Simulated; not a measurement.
System: AlN (space group P6_3/mmc).

Calculation: plane-wave DFT, no spin polarisation; energies at scaled volumes of the given cell, shape and fractions fixed, counted from the fit's minimum, third-order Birch-Murnaghan fit. All runs: no spin polarisation.

```json
{"setting": "k mesh", "value": "9×9×7"}
{"setting": "occupations", "value": "Fermi–Dirac"}
{"setting": "smearing width", "value": "0.05 eV"}
{"setting": "potentials", "value": "built-in PAW"}
```

Settings that differ: LDA: density cutoff 1680 eV, wave cutoff 420 eV; r2SCAN: density cutoff 2000 eV, wave cutoff 500 eV; PBEsol: density cutoff 1680 eV, wave cutoff 420 eV.

Describe the result: the energy against volume, with one curve for each functional. The cases: LDA; r2SCAN; PBEsol.

The fitted equilibrium volumes, smallest first, are LDA 9.540, r2SCAN 9.716, PBEsol 9.783 Å³/atom. The fitted bulk moduli, smallest first, are PBEsol 215.1, LDA 225.8, r2SCAN 226.7 GPa.

LDA:
```json
{"volume (Å³/atom)": "9.35", "energy (meV/atom)": "2.77"}
{"volume (Å³/atom)": "9.55", "energy (meV/atom)": "0.02"}
{"volume (Å³/atom)": "9.75", "energy (meV/atom)": "3.05"}
{"volume (Å³/atom)": "9.95", "energy (meV/atom)": "11.39"}
{"volume (Å³/atom)": "10.14", "energy (meV/atom)": "24.47"}
{"volume (Å³/atom)": "10.34", "energy (meV/atom)": "41.87"}
{"volume (Å³/atom)": "10.54", "energy (meV/atom)": "63.16"}
```

r2SCAN:
```json
{"volume (Å³/atom)": "9.35", "energy (meV/atom)": "10.45"}
{"volume (Å³/atom)": "9.55", "energy (meV/atom)": "2.12"}
{"volume (Å³/atom)": "9.75", "energy (meV/atom)": "0.07"}
{"volume (Å³/atom)": "9.95", "energy (meV/atom)": "3.69"}
{"volume (Å³/atom)": "10.14", "energy (meV/atom)": "12.46"}
{"volume (Å³/atom)": "10.34", "energy (meV/atom)": "25.89"}
{"volume (Å³/atom)": "10.54", "energy (meV/atom)": "43.53"}
```

PBEsol:
```json
{"volume (Å³/atom)": "9.35", "energy (meV/atom)": "13.87"}
{"volume (Å³/atom)": "9.55", "energy (meV/atom)": "3.94"}
{"volume (Å³/atom)": "9.75", "energy (meV/atom)": "0.08"}
{"volume (Å³/atom)": "9.95", "energy (meV/atom)": "1.79"}
{"volume (Å³/atom)": "10.14", "energy (meV/atom)": "8.48"}
{"volume (Å³/atom)": "10.34", "energy (meV/atom)": "19.74"}
{"volume (Å³/atom)": "10.54", "energy (meV/atom)": "35.10"}
```

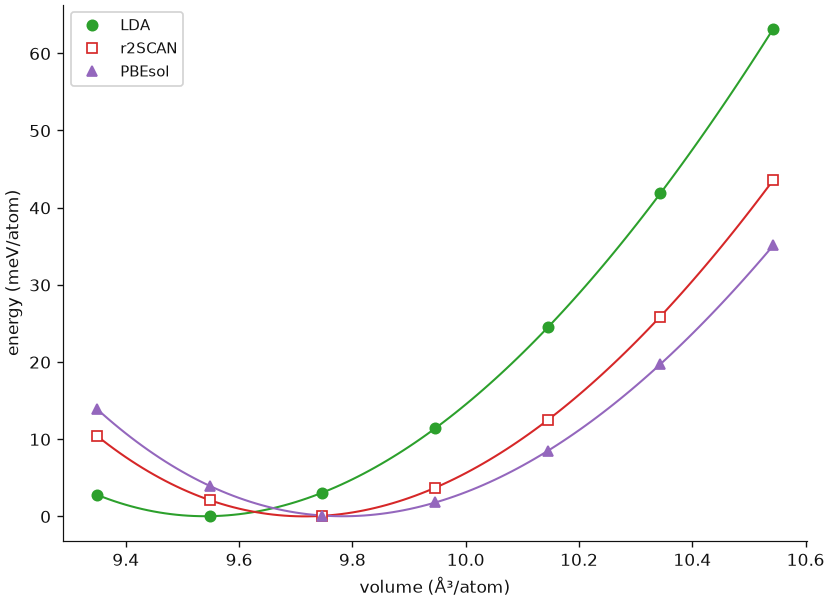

Limits of the calculation: shape and atomic fractions are frozen while scaling, which makes layered, chain and framework solids too stiff.

Wall times with 4 atoms in the input: LDA single point (7 runs), 0.9 to 1.2 s each; PBEsol single point (7 runs), 0.95 to 1.3 s each; r2SCAN single point (7 runs), 2.1 to 2.9 s each; LDA equation of state, 7.2 s; PBEsol equation of state, 7.5 s; r2SCAN equation of state, 17 s. They ran on one thread of Intel Xeon at 2.3 GHz. Each time covers all that its run computed. The hosts were shared, so the times are rough. The program was a development build.
